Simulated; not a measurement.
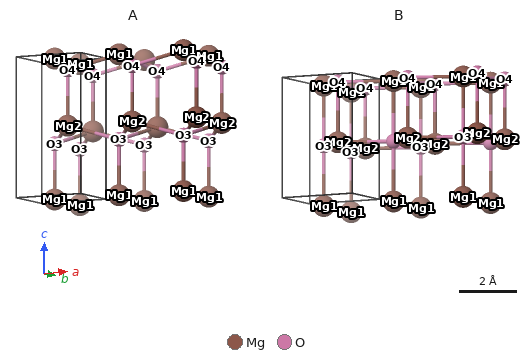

Two geometries of solid MgO (set up in P6_3mc), drawn at one scale. One is the start of a relaxation, the other its converged end. Style: ball-and-stick. Shown: the cell of the calculation, repeated 3 × 2 × 1 with one cell outlined, from a free direction.

Method: DFT PBE, scalar-relativistic, plane waves, PAW. (plane-wave cutoff 420 eV; k-point mesh 12 × 12 × 6; occupations gaussian; smearing width 0.02 eV; no spin polarisation; cell relaxed at fixed volume; force threshold 0.01 eV/Å; at most 30 steps)

> Which geometry has the lower energy?

Structure B is the relaxed one. The largest moves relative to the cell, 0.22 Å, are those of Mg1, Mg2, O3 and O4. O4 goes along +c. Largest moves by element: O 0.22 Å, Mg 0.22 Å. The drawn cell changes at constant volume: a = b 3.260 → 3.527 Å (+8.2 %), c 4.976 → 4.249 Å (−14.6 %). Near-neighbour distances that change, for instance: Mg1–O3 3.006 → 2.125 Å, Mg1–O3 (another image) 1.969 → 2.125 Å, Mg1–O4 1.952 → 2.037 Å. New near contacts form, among them: Mg1–O3 (3.01 → 2.12 Å), Mg2–O4 (3.01 → 2.12 Å). Bond angles that change, for instance: O3–Mg1–O4 105.4° → 90.0°, Mg1–O3–Mg2 105.4° → 90.0°, O4–Mg1–O4 113.2° → 120.0°. The space group (tolerance 0.01 Å) goes from P6_3mc (No. 186) to P6_3/mmc (No. 194). The energy falls by 0.198 eV per cell of the calculation in 7 accepted moves (10 points after the start). Largest force component: 0.033 eV/Å at the start, 0.00018 eV/Å at the end. The pressure goes from 7.87 to −0.79 GPa. The line search rejected the trial step at point 6 of the run, counted from 0. At 2 points the geometry stayed and the basis and grid were re-selected for the new cell (energy shift of 31.8 meV per cell of the calculation at most each time).

The PBE fixed-volume relaxation behind this (4 atoms in its input) took 59 s of wall time on one thread of Arm Neoverse V2, with a peak memory of 0.36 GiB. Launch command: `dft run input.yaml --threads 1 --pin off --max-ram 2560MiB --backend cpu --events-out ev --progress --plain --runs-dir out`. The host was shared, so the time is rough. The program was a development build.
